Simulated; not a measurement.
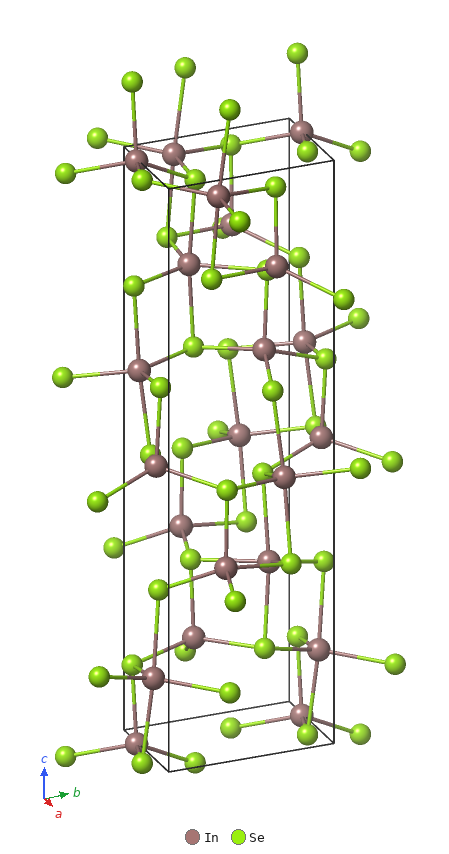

Ball-and-stick drawing of the structure, looking slightly off an axis. The lines enclose the conventional unit cell; boundary atoms appear with their images. Some atoms of the next cells are drawn as well.

Give a description of the structure.

- The formula is In2Se3.
- Space group P6_1 (No. 169), lattice primitive hexagonal.
- Atoms per cell: 30 (12 In, 18 Se).
- Each Se is bonded to three In in a trigonal pyramidal arrangement. In takes two kinds of site: 6a with four Se in a distorted tetrahedral arrangement; 6a with five Se in a distorted trigonal bipyramidal arrangement.
- The bonds build a three-dimensional framework.

Provenance: a structure listed in the Materials Project. Earlier steps of the study may have refined or changed the cell and positions. The program was used for an electronic-structure calculation on it.

The r2SCAN single point behind this (30 atoms in its input) took 51 s on 4 threads of Intel Xeon Platinum 8488C (Sapphire Rapids), with a peak memory of 4.9 GiB. The host was shared, so the time is rough. The program was a development build.
